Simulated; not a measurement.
## Geometry relaxation, with input and output: ZnO (part 2 of 2)

ZnO (P6₃mc, 4 atoms in the cell); DFT PBE, scalar-relativistic, plane waves, PAW, no spin polarisation; cutoff 420 eV, 12×12×6 k-mesh, Gaussian smearing of 0.02 eV. The structure derives from a Materials Project entry.

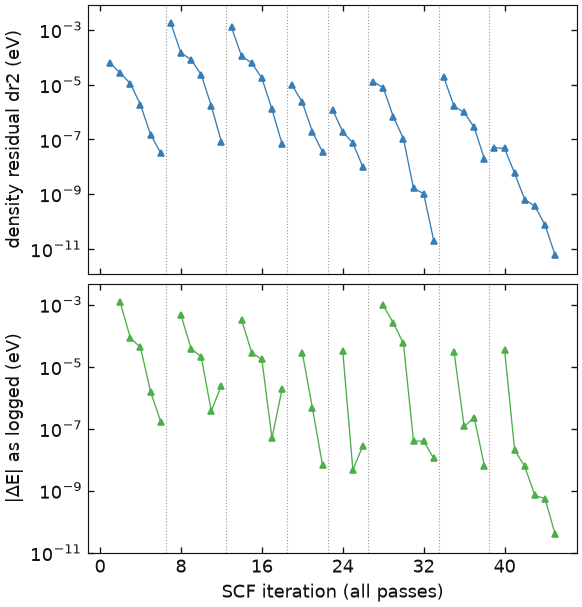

**Figure 1.** Convergence of the self-consistent field: density residual dr2 and size of the energy change against the SCF iteration. The dotted lines part the SCF passes of the relaxation: geometry steps, rejected trials and re-solves on a re-selected basis. The 8 passes take 4 to 7 iterations each, 45 in all.

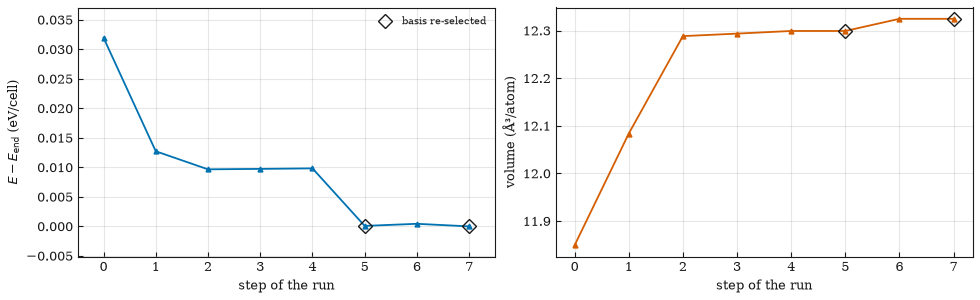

**Figure 2.** Progress of the relaxation, step by step (the first geometry is step 0 here and step 1 in the log).

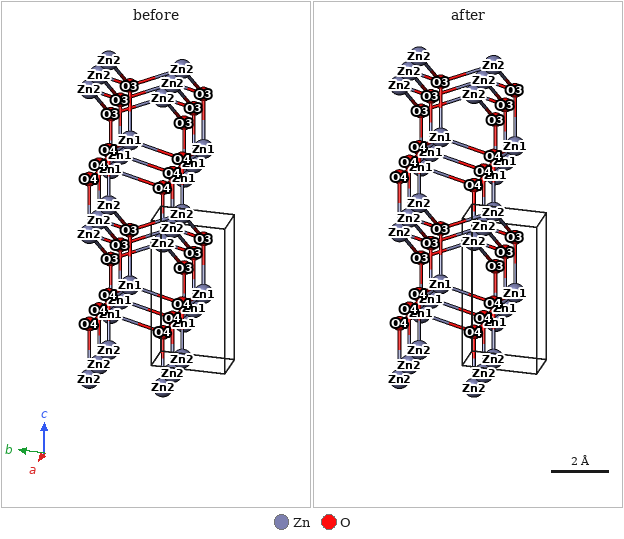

**Figure 3.** Before (left) and after (right) the relaxation, at one scale (ball-and-stick view of the cell of the calculation, repeated 3 × 2 × 2, seen at an oblique angle). The atoms keep their places relative to the cell (all moves are under 0.005 Å). Cell: a = b 3.237 → 3.279 Å (+1.3 %), c 5.222 → 5.293 Å (+1.4 %). Volume +4.0 %. Among the contacts that change: Zn1–O3 1.980 → 2.007 Å, Zn1–O4 1.973 → 1.999 Å. The space group stays P6_3mc (No. 186). The energy falls by 31.5 meV per cell of the calculation in 5 geometry steps. Largest force component: 0.0025 eV/Å at the start, 0.00032 eV/Å at the end. The pressure goes from 5.55 to 0.02 GPa. The energy change given includes the shifts at the re-selections in mid-walk, which come without any move. A last SCF at the same geometry on a re-selected plane-wave basis shifts the energy by −0.4 meV per cell of the calculation. (Atoms are counted from 1 in the order of the input.)

```
basis re-selected at this cell: Δ(F+E_penalty+E_count) = -4.394e-4 eV, ΔP = +0.006 GPa vs the last step (what re-selecting the basis moved, of the pressure what is left beyond the Pulay correction that the steps carried, after the strain that the cell walked since its last selection, with what the two solves' SCF thresholds leave and, on support functions, any second-order correction that the steps lacked; it is no measure of the basis error at this ecutwfc). This SCF's stress stands 2.21e-2 GPa from its target on what of the cell is left free (relax.cell.stress_tol is 5.00e-2 GPa) and its largest allowed force component is 3.21e-4 eV/Å (relax.f_tol is 5.00e-3 eV/Å): within both
SCF converged after 7 iterations
Free energy (F): -7773.693137 eV
Harris-Foulkes:  -7773.693137 eV  (|F-HF|=1.82e-12)
Internal energy: -7773.693137 eV  (E = F + TS)
E sigma→0 (E₀):  -7773.693137 eV
Fermi energy:    7.081713 eV
--- Per-component energies (eV) ---
  E_band       = 50.931264
  E_kinetic    = 610.042664
  E_local      = -4055.916861  (includes V_loc(G=0)·N_el)
  E_nonlocal   = 1335.254708
  E_hartree    = 1665.232525
  E_xc         = -419.302798
  E_vxc        = -288.965588  (∫ρ·V_xc dr)
  E_paw        = -3980.682595  (= ΣΔE_a)
  E_vpaw       = -879.952909  (= ΣTr[D̂ρ^β])
  E_aug_tail   = 0.004160  (compensation charges beyond the density's cutoff)
  E_ewald      = -2928.324938
  E_smearing   = -0.000000  (= −TS)
  E_closure    = 0.000000  (closes the sum)
  Σ components = -7773.693137   (vs F -7773.693137, Δ=0.00e0)
--- Forces (eV/Å), atoms counted from 1 ---
  atom   1  Zn    -0.00000000     0.00000000     0.00032129
  atom   2  Zn     0.00000000    -0.00000000     0.00032129
  atom   3  O      0.00000000    -0.00000000    -0.00031977
  atom   4  O     -0.00000000     0.00000000    -0.00031977
  max |Σ_I F_I| component: 3.03e-6 eV/Å
--- Stress (GPa, compression-positive) ---
        0.017574      -0.000000       0.000000
       -0.000000       0.017574       0.000000
        0.000000       0.000000       0.022074
  P = ⅓ Tr σ = 0.0191 GPa (0.191 kbar)
--- Band table (eV; the first three rows and the last of 76) ---
  k-point 0: bands = ["-11.0935", "-10.4243", "1.1639", "1.1639", "1.2034", "1.3425", "1.3456", "1.3456", "2.2383", "2.2383", "2.4304", "2.4304", "2.6972", "5.9592", "5.9592", "6.6301", "6.7094", "6.7094", "7.4536", "11.8239", "14.7862", "19.4659"]
  k-point 1: bands = ["-11.0509", "-10.4714", "1.1599", "1.1706", "1.1706", "1.2089", "1.3273", "1.3273", "2.2559", "2.2559", "2.4228", "2.4228", "3.0146", "6.0106", "6.0106", "6.0674", "6.6604", "6.6604", "8.0998", "11.5895", "14.9987", "19.4718"]
  k-point 2: bands = ["-10.9328", "-10.5984", "1.0399", "1.0642", "1.1926", "1.1926", "1.2823", "1.2823", "2.3005", "2.3005", "2.3976", "2.3976", "3.6957", "5.2801", "6.1500", "6.1500", "6.5256", "6.5256", "9.0867", "10.9621", "15.6185", "18.0256"]
  k-point 75: bands = ["-10.2932", "-10.2932", "1.1889", "1.1889", "1.3857", "1.3857", "1.8924", "1.8924", "2.2468", "2.2468", "2.7243", "2.7243", "3.0727", "3.0727", "4.1311", "4.1311", "5.5253", "5.5253", "14.5149", "14.5149", "14.6710", "14.6710"]
--- Relaxed structure (6 steps of the walk, 6 accepted, 2 SCFs on fresh bases) ---
  F+E_penalty+E_count = -7773.69313695 eV   max|allowed force component| = 3.205e-4 eV/Å   (the final SCF, on the basis selected at the relaxed cell)
  cell:  # Å, volume = 49.2990 Å³
    - [3.2793908056699532, -2.9242437848791034e-11, -8.398870112874304e-34]
    - [-1.639695402809652, 2.8400357466619184, 2.6331177116425612e-33]
    - [-6.137098301491892e-34, -6.947657975210954e-34, 5.293233227072959]
  atoms:
    - { symbol: Zn, position: [0.6666666666666667, 0.3333333333333333, 0.5006044108080177] }
    - { symbol: Zn, position: [0.3333333333333333, 0.6666666666666666, 0.0006044108080176129] }
    - { symbol: O, position: [0.6666666666666667, 0.3333333333333333, 0.8797055891919826] }
    - { symbol: O, position: [0.3333333333333333, 0.6666666666666666, 0.3797055891919824] }
```

Trajectory as extended XYZ (Å, eV, eV/Å), 8 frames, from step=1 to step=8:
```
4
Lattice="3.2374 0.0000 0.0000 -1.6187 2.8036 0.0000 0.0000 0.0000 5.2221" Properties=species:S:1:pos:R:3:forces:R:3 step=1 energy=-7773.66117 pressure_GPa=5.55
Zn    1.6187    0.9345    2.6141    0.0000   0.0000  -0.0025
Zn    0.0000    1.8691    0.0031    0.0000   0.0000  -0.0025
O     1.6187    0.9345    4.5939    0.0000   0.0000   0.0025
O     0.0000    1.8691    1.9829    0.0000   0.0000   0.0025
4
Lattice="3.2572 0.0000 0.0000 -1.6286 2.8209 0.0000 0.0000 0.0000 5.2605" Properties=species:S:1:pos:R:3:forces:R:3 step=2 energy=-7773.68041 pressure_GPa=2.54
Zn    1.6286    0.9403    2.6340    0.0000   0.0000  -0.0008
Zn    0.0000    1.8806    0.0038    0.0000   0.0000  -0.0008
O     1.6286    0.9403    4.6271    0.0000   0.0000   0.0009
O     0.0000    1.8806    1.9969    0.0000   0.0000   0.0009
4
Lattice="3.2754 0.0000 0.0000 -1.6377 2.8366 0.0000 0.0000 0.0000 5.2904" Properties=species:S:1:pos:R:3:forces:R:3 step=3 energy=-7773.68347 pressure_GPa=0.13
Zn    1.6377    0.9455    2.6491    0.0000   0.0000  -0.0032
Zn    0.0000    1.8911    0.0040    0.0000   0.0000  -0.0032
O     1.6377    0.9455    4.6532    0.0000   0.0000   0.0032
O     0.0000    1.8911    2.0080    0.0000   0.0000   0.0032
4
Lattice="3.2763 0.0000 0.0000 -1.6382 2.8374 0.0000 0.0000 0.0000 5.2897" Properties=species:S:1:pos:R:3:forces:R:3 step=4 energy=-7773.68340 pressure_GPa=0.08
Zn    1.6382    0.9458    2.6479    0.0000   0.0000   0.0040
Zn    0.0000    1.8916    0.0031    0.0000   0.0000   0.0040
O     1.6382    0.9458    4.6535    0.0000   0.0000  -0.0039
O     0.0000    1.8916    2.0087    0.0000   0.0000  -0.0039
4
Lattice="3.2772 0.0000 0.0000 -1.6386 2.8381 0.0000 0.0000 0.0000 5.2894" Properties=species:S:1:pos:R:3:forces:R:3 step=5 energy=-7773.68331 pressure_GPa=0.01
Zn    1.6386    0.9460    2.6478    0.0000   0.0000   0.0005
Zn    0.0000    1.8921    0.0031    0.0000   0.0000   0.0005
O     1.6386    0.9460    4.6531    0.0000   0.0000  -0.0005
O     0.0000    1.8921    2.0085    0.0000   0.0000  -0.0005
4
Lattice="3.2772 0.0000 0.0000 -1.6386 2.8381 0.0000 0.0000 0.0000 5.2894" Properties=species:S:1:pos:R:3:forces:R:3 step=6 energy=-7773.69305 pressure_GPa=0.29
Zn    1.6386    0.9460    2.6478    0.0000   0.0000   0.0006
Zn    0.0000    1.8921    0.0031    0.0000   0.0000   0.0006
O     1.6386    0.9460    4.6531    0.0000   0.0000  -0.0006
O     0.0000    1.8921    2.0085    0.0000   0.0000  -0.0006
4
Lattice="3.2794 0.0000 0.0000 -1.6397 2.8400 0.0000 0.0000 0.0000 5.2932" Properties=species:S:1:pos:R:3:forces:R:3 step=7 energy=-7773.69270 pressure_GPa=0.01
Zn    1.6397    0.9467    2.6498    0.0000   0.0000   0.0003
Zn    0.0000    1.8934    0.0032    0.0000   0.0000   0.0003
O     1.6397    0.9467    4.6565    0.0000   0.0000  -0.0003
O     0.0000    1.8934    2.0099    0.0000   0.0000  -0.0003
4
Lattice="3.2794 0.0000 0.0000 -1.6397 2.8400 0.0000 0.0000 0.0000 5.2932" Properties=species:S:1:pos:R:3:forces:R:3 step=8 energy=-7773.69314 pressure_GPa=0.02
Zn    1.6397    0.9467    2.6498    0.0000   0.0000   0.0003
Zn    0.0000    1.8934    0.0032    0.0000   0.0000   0.0003
O     1.6397    0.9467    4.6565    0.0000   0.0000  -0.0003
O     0.0000    1.8934    2.0099    0.0000   0.0000  -0.0003
```

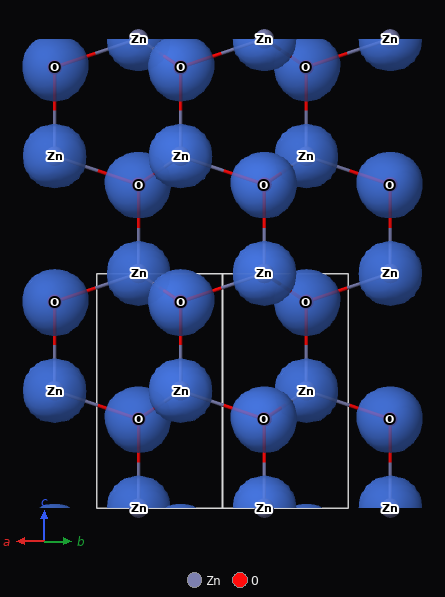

**Figure 4.** Isosurface of the valence pseudo-density at 1 e/Å³ (blue), seen along [110]. Sticks mark near contacts. The outline is the cell set on symmetry axes. At this value the density breaks into separate islands; it holds about 70 % of the electrons treated as valence. It is pinched off along the Zn–O (2.00 Å) contacts. On the grid the lowest density along these lines, outside the cores, is 0.56 e/Å³ (Zn–O, 2.00 Å). The plotted fields are those of the smooth pseudo-waves, so they aren't physical inside the PAW spheres.

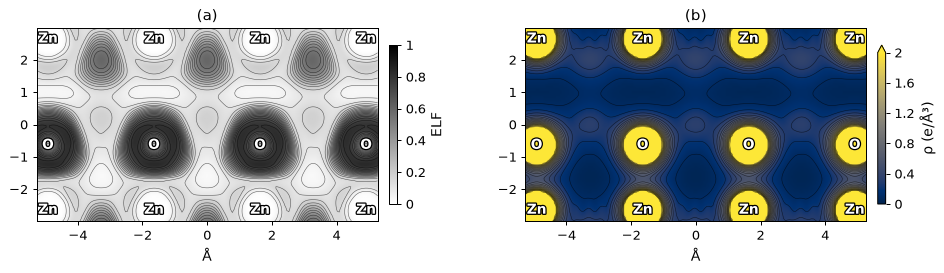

**Figure 5.** (a) electron localisation function; (b) valence charge density (pseudo) on the (010) plane of the conventional cell. The section cuts through Zn and O sites. Zn–O (2.01 Å): the density is about 0.58 e/Å³ at the midpoint; the ELF is about 0.25 at the midpoint. Away from the nuclei the density in this plane falls to 0.04 e/Å³ at its lowest.

The run was set up as follows.

The input:
```yaml
crystal:
  lattice:
    - [3.2373510235, 0.0, 0.0]
    - [-1.6186755117, 2.8036282273, 0.0]
    - [0.0, 0.0, 5.2220613]
  atoms:
    - { symbol: Zn, position: [0.66666667, 0.33333333, 0.5005917] }
    - { symbol: Zn, position: [0.33333333, 0.66666667, 0.0005917] }
    - { symbol: O, position: [0.66666667, 0.33333333, 0.8797183] }
    - { symbol: O, position: [0.33333333, 0.66666667, 0.3797183] }
basis:
  ecutwfc: 420
kpoints:
  mp_grid: { grid: [12, 12, 6] }
hamiltonian:
  xc: pbe
scf:
  occupations: { method: gaussian, width: 0.02 }
output:
  forces: true
  stress: true
  eigenvalues: true
  write_density: true
  write_potential: true
  elf: true
  volumetric_format: npy
relax:
  adjacent_minimum: "off"
  f_tol: 0.005
  max_steps: 80
  cell: { stress_tol: 0.05 }
```

Launch command:
```bash
dft run input.yaml --threads 4 --pin off --max-ram 10240MiB --backend cpu --events-out ev --progress --plain --runs-dir out
```

Key numbers:

| quantity | value |
| --- | --- |
| outcome | converged |
| space group (tolerance 0.01 Å) | P6₃mc (186) |
| electrons treated | 36 |
| free energy | −7773.6931 eV |
| Fermi energy | 7.082 eV |
| gap on the k-point mesh | 0.74 eV |
| pressure | 0.02 GPa |
| final volume | 49.30 Å³ |
| largest force (length of the vector) at the end | under 0.001 eV/Å |
| final cell | a = 3.279 Å, b = 3.279 Å, c = 5.293 Å, α = 90.00°, β = 90.00°, γ = 120.00° |
| hardware | 4 threads of AMD EPYC (Zen 3), 32 GiB of memory available, shared host |
| wall time | 22 s (CPU time 82 s) |
| peak memory | 0.5 GiB |
